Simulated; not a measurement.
EuCu2Sb2: several calculations on one system

## 1. Relaxation

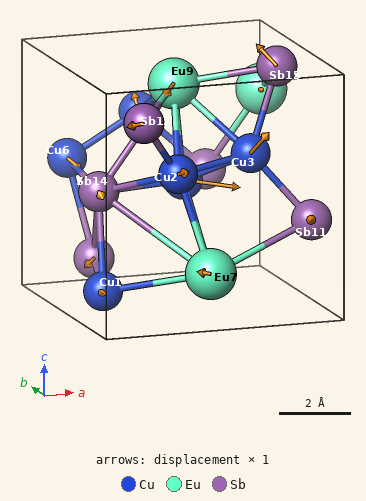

A relaxation of an amorphous cell of composition EuCu$_{2}$Sb$_{2}$ (coarse preliminary run). The starting structure is drawn; orange arrows show the displacements (the part carried along by the change of the cell is left out), at their true length.

The picture is a ball-and-stick view of the cell of the calculation (origin shifted), seen slightly off an axis.

Level of theory: DFT PBE, scalar-relativistic, plane waves, PAW. Settings: plane-wave cutoff 420 eV; k-point mesh 1 × 1 × 1; occupations gaussian; smearing width 0.05 eV; collinear spin; cell relaxed at fixed shape; force threshold 0.05 eV/Å; at most 45 steps.

**Which element moves most?**

Copper: up to 1.65 Å, against 0.92 Å for antimony.

**Describe the change and its energy.**

The largest move relative to the cell is that of a Cu atom, 1.65 Å roughly along [2 −1 0]. Largest moves by element: Cu 1.65 Å, Sb 0.92 Å, Eu 0.68 Å. The volume changes by −3.3 %, with a = b = c 7.120 → 7.041 Å (−1.1 %). Among the contacts that change: Cu–Sb 4.564 → 2.871 Å, Cu–Sb 4.583 → 3.053 Å, Cu–Sb 2.543 → 4.005 Å, Cu–Sb 4.047 → 2.735 Å. New near contacts form, among them: Cu–Cu (3.12 → 2.58 Å), Cu–Sb (3.96 → 2.72 Å), Cu–Sb (4.05 → 2.74 Å), Eu–Sb (4.38 → 3.29 Å). Near contacts open, among them: Cu–Sb (2.54 → 4.01 Å). Among the angles between lasting bonds that change: Cu–Cu–Sb 165.5° → 102.7°, Cu–Sb–Sb 175.4° → 114.3°, Cu–Sb–Sb 160.9° → 106.2°. After 23 accepted moves (25 points after the start) the energy has fallen by 216 meV per atom. The largest force component left free by the constraints goes from 1.4 to 0.033 eV/Å. Pressure: 2.69 GPa at the start and −0.02 GPa at the end. The line search rejected the trial step at point 23 of the run, counted from 0. At 1 point the geometry stayed and the basis and grid were re-selected for the new cell (energy shift of 0.3 meV per atom at most each time). Cost: 85 s on 8 threads of Arm Neoverse V2 (shared host), peak memory 0.77 GiB.

Limits of the set-up: the periodic images lie only 7.1 Å apart, so the values are limited by the cell's size; 4f states are treated without a Hubbard U.

## 2. Relaxation

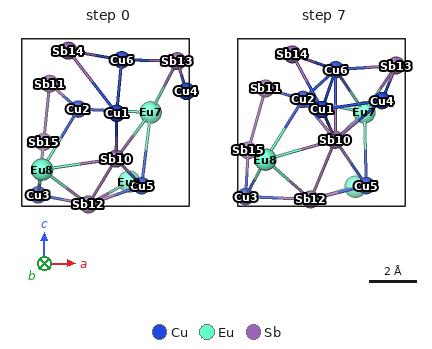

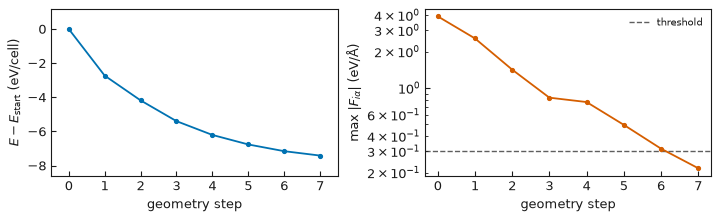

First and last geometry of a relaxation of an amorphous cell of composition EuCu₂Sb₂ (coarse preliminary run), with the history of the run. The picture is a ball-and-stick view of the cell of the calculation, seen along the b axis.

Computed with DFT PBE, scalar-relativistic, plane waves, PAW. Settings: plane-wave cutoff 420 eV; k-point mesh 1 × 1 × 1; occupations gaussian; smearing width 0.1 eV; collinear spin; atoms relaxed in a fixed cell; force threshold 0.3 eV/Å; at most 10 steps.

Question: What do the curves and the structures tell?

Answer: It converged. Cu4 moves most: 0.95 Å along [−2 0 −1]. Largest moves by element: Cu 0.95 Å, Sb 0.85 Å, Eu 0.65 Å. The cell stays as it was. Near-neighbour distances that change, for instance: Cu2–Cu6 3.690 → 2.366 Å, Cu6–Sb10 4.249 → 2.986 Å, Cu4–Sb10 4.413 → 3.175 Å, Cu6–Sb10 (another image) 2.963 → 4.134 Å. New near contacts form, among them: Cu1–Cu4 (3.13 → 2.60 Å), Cu2–Cu6 (3.69 → 2.37 Å), Cu2–Sb10 (3.26 → 2.60 Å), Cu3–Cu5 (3.35 → 2.41 Å). Near contacts open, among them: Cu3–Sb14 (2.58 → 3.69 Å), Cu4–Sb14 (2.72 → 3.85 Å). Bond angles that change, for instance: Cu6–Cu1–Sb10 105.5° → 68.2°, Cu5–Sb10–Eu9 112.5° → 76.1°, Cu6–Cu1–Eu9 157.7° → 121.8°. After 7 geometry steps the energy has fallen by 7.412 eV per cell of the calculation. The largest force component left free by the constraints goes from 3.9 to 0.22 eV/Å. The run took 24 s on 8 threads of Arm Neoverse V2, on a shared host, peak memory 0.75 GiB.

Limits of the set-up: the periodic images lie only 7.1 Å apart, so the values are limited by the cell's size; 4f states are treated without a Hubbard U.

## 3. Dynamics

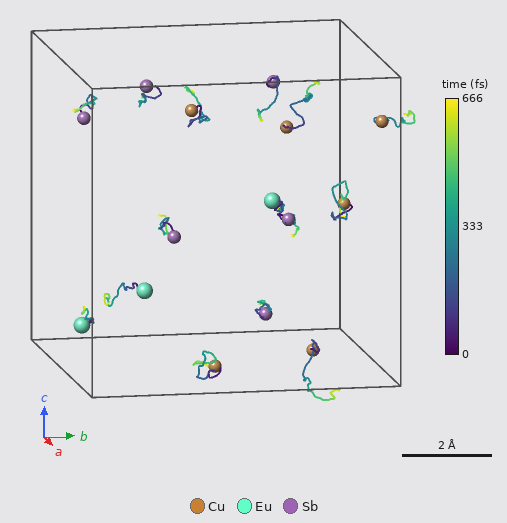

Molecular dynamics of an amorphous cell of composition EuCu₂Sb₂ (15 atoms in the cell), 666 fs long. Lines trace each atom's path, coloured by time; spheres stand at the starting positions. Seen slightly off an axis in the simulation cell.

Computed with an electronic-structure code, DFT PBE, scalar-relativistic, plane waves, PAW. Set-up: plane-wave cutoff 420 eV; k-point mesh 1 × 1 × 1; Gaussian smearing 0.1 eV; spin collinear; Langevin thermostat (NVT); set temperature 2760 K at the start, ramped to 300 K; time step 3 fs; friction 0.04 per fs.

**What do the traces tell about the motion?**

In the second half of the run the atoms are, in the root-mean-square, this far from where they began (common drift taken out): Cu 0.88 Å, Sb 0.64 Å, Eu 0.62 Å. Against the typical shortest distance between atoms in the first frame, about 2.5 Å these are large excursions, but over 666 fs one can't yet tell strong vibration from the start of diffusion. 1 of the 15 free atoms end more than three quarters of that spacing from the start.

Limits of the set-up: the periodic images lie only 7.1 Å apart, so the values are limited by the cell's size; 4f states are treated without a Hubbard U.

The run took 9.3 min on 8 threads of Arm Neoverse V2 (shared host), peak memory 0.78 GiB.

## 4. Dynamics

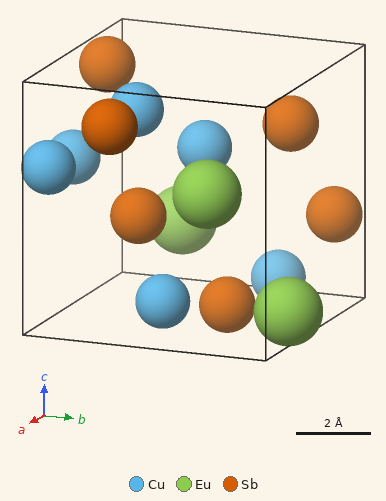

Starting frame of a dynamics run of an amorphous cell of composition EuCu2Sb2 (15 atoms in the cell). A spheres-only model of the simulation cell, seen slightly off an axis.

All numbers below come from an electronic-structure code, DFT PBE, scalar-relativistic, plane waves, PAW.

The input:
```yaml
crystal:
  lattice:
    - [7.1195739919, 0.0, 0.0]
    - [0.0, 7.1195739919, 0.0]
    - [0.0, 0.0, 7.1195739919]
  atoms:
    - { symbol: Cu, position: [0.5038710966, 0.0012657704, 0.5772859941] }
    - { symbol: Cu, position: [0.3889890201, 0.4963133242, 0.6372452436] }
    - { symbol: Cu, position: [0.046826071, 0.6597861726, 0.056875814] }
    - { symbol: Cu, position: [0.8623863664, 0.0464638524, 0.6303734578] }
    - { symbol: Cu, position: [0.7683262758, 0.4788983931, 0.1222273064] }
    - { symbol: Cu, position: [0.584979933, 0.295302628, 0.8150270405] }
    - { symbol: Eu, position: [0.7570087738, 0.6565553928, 0.560141967], spin: 7.49 }
    - { symbol: Eu, position: [0.1652002853, 0.3133080216, 0.2777162371], spin: 7.49 }
    - { symbol: Eu, position: [0.7039404996, 0.9701255089, 0.1152729028], spin: 7.49 }
    - { symbol: Sb, position: [0.5831289617, 0.3029381783, 0.395633423] }
    - { symbol: Sb, position: [0.1659256631, 0.7596004271, 0.7026681948] }
    - { symbol: Sb, position: [0.4356804726, 0.6085450839, 0.0394262241] }
    - { symbol: Sb, position: [0.9463477387, 0.3327672735, 0.8400773067] }
    - { symbol: Sb, position: [0.3261947592, 0.0693340965, 0.9062739917] }
    - { symbol: Sb, position: [0.062338463, 0.8965756115, 0.3324090373] }
basis:
  ecutwfc: 420
kpoints:
  mp_grid: { grid: [1, 1, 1] }
hamiltonian:
  xc: pbe
scf:
  occupations: { method: gaussian, width: 0.1 }
  lower_state_search: "off"
  convergence: { dr2_threshold: 1.0e-06 }
output:
  forces: true
  stress: true
  eigenvalues: true
  populations: true
magnetization:
  spin_polarized: true
md:
  timestep: 3.0
  n_steps: 240
  ensemble: nvt_langevin
  friction: 0.04
  temperature: 2760
  initial_velocities: maxwell_boltzmann
  seed: 404163
```

Command:
```bash
dft run input.yaml --threads 8 --pin off --max-ram 14336MiB --backend cpu --events-out ev --progress --plain --runs-dir out
```

> What does the trajectory do?

The mean temperature in the second half is 2682 K (standard deviation 615 K). The potential energy in the second half lies on average 229 meV per atom above the first frame. The mean pressure there is 7.9 GPa. Root-mean-square distances from the starting positions over the second half, with the common drift of all atoms taken out: Cu 1.08 Å, Sb 0.74 Å, Eu 0.70 Å. Against the typical shortest distance between atoms in the first frame, about 2.6 Å these are large excursions, but over 720 fs one can't yet tell strong vibration from the start of diffusion.

Along the run (each row but the first and the last is the mean over the interval that it begins):

```
time (fs)  potential energy (meV/atom)  T (K)  p (GPa)
      0.0                          0.0   2576      2.1
    120.0                        149.8   2910      4.1
    240.0                        200.3   2393      5.6
    360.0                        225.6   2487      6.9
    480.0                        203.2   3030      7.3
    600.0                        258.5   2536      9.5
    720.0                        176.4   2410      7.9
```

The paths of the atoms:

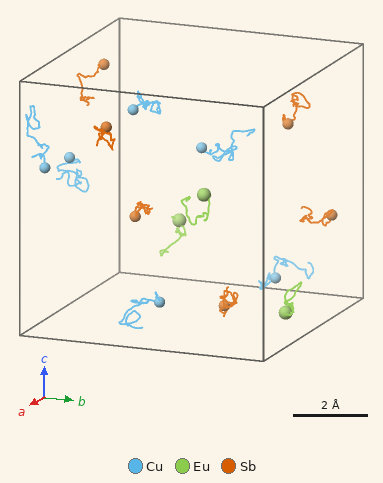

Limits of the set-up: the periodic images lie only 7.1 Å apart, so the values are limited by the cell's size; 4f states are treated without a Hubbard U.
